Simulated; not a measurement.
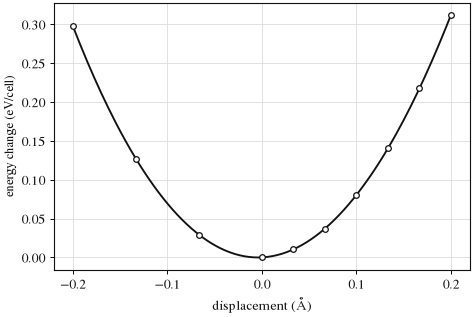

The plot gives the computed energy change against displacement for InGa₃N₄, space group P3m1 (No. 156).

The given structure:
```xyz
8
Lattice="3.3056 0.0000 0.0000 -1.6528 2.8627 0.0000 0.0000 0.0000 10.8252" Properties=species:S:1:pos:R:3 pbc="T T T"
In    0.0000    0.0000   10.8093
Ga    1.6528    0.9542    2.8090
Ga    1.6528    0.9542    7.9891
Ga    0.0000    0.0000    5.3934
N     1.6528    0.9542    0.8656
N     1.6528    0.9542    6.0184
N     0.0000    0.0000    3.4255
N     0.0000    0.0000    8.6079
```

Computed with an electronic-structure code: one atom of a crystal moved along a line, all else fixed, by plane-wave density functional theory with PAW datasets, free energies less that of the undisturbed cell, pressure positive in compression; scalar-relativistic. Level: LDA, no spin polarisation.

- wave cutoff: 420 eV
- k mesh: 12×12×4
- occupations: Gaussian
- smearing width: 0.05 eV
- k shift: (0, 0, 0) (mesh steps)
- start: as given
- moved atom: 7
- direction: (0, −0.5977, −0.8017) (Cartesian unit vector)

From this curve and the settings, what does the calculation give for the force along the direction (sum over moved atoms), pressure and gap on the k mesh at the same points?

The force along the direction (sum over moved atoms) falls from 3.13 eV/Å at displacement −0.2000 Å to −3.11 eV/Å at 0.2000 Å, and changes sign near −0.004 Å. The pressure goes from −8.930 GPa at displacement −0.2000 Å to −9.511 GPa at 0.2000 Å, not monotonically, with a low of −10.242 GPa at 0.0333 Å. The gap on the k mesh stays open and runs from 0.683 eV at displacement −0.2000 Å to 0.284 eV at 0.2000 Å, with its largest value, 0.705 eV, at −0.1333 Å.

| displacement (Å) | force along the direction (sum over moved atoms) (eV/Å) | pressure (GPa) | gap on the k mesh (eV) |
| --- | --- | --- | --- |
| −0.2000 | 3.13 | −8.930 | 0.683 |
| −0.1333 | 2.00 | −9.584 | 0.705 |
| −0.0667 | 0.94 | −10.011 | 0.657 |
| 0.0000 | −0.06 | −10.219 | 0.587 |
| 0.0333 | −0.56 | −10.242 | 0.542 |
| 0.0667 | −1.05 | −10.210 | 0.494 |
| 0.1000 | −1.55 | −10.122 | 0.443 |
| 0.1333 | −2.05 | −9.978 | 0.391 |
| 0.1667 | −2.57 | −9.775 | 0.338 |
| 0.2000 | −3.11 | −9.511 | 0.284 |

Keep in mind: reference crystal is not relaxed.

Timing: 10 of the runs behind this (LDA single point; inputs of 8 atoms) took 12 to 33 s of wall time each (median 25 s), on 2 threads of AMD EPYC 7R43 (Zen 3). Launch command: `dft run input.yaml --threads 2 --pin off --max-ram 5120MiB --backend cpu --events-out ev --progress --plain --runs-dir out`. The hosts were shared with other jobs. The program was a development build.
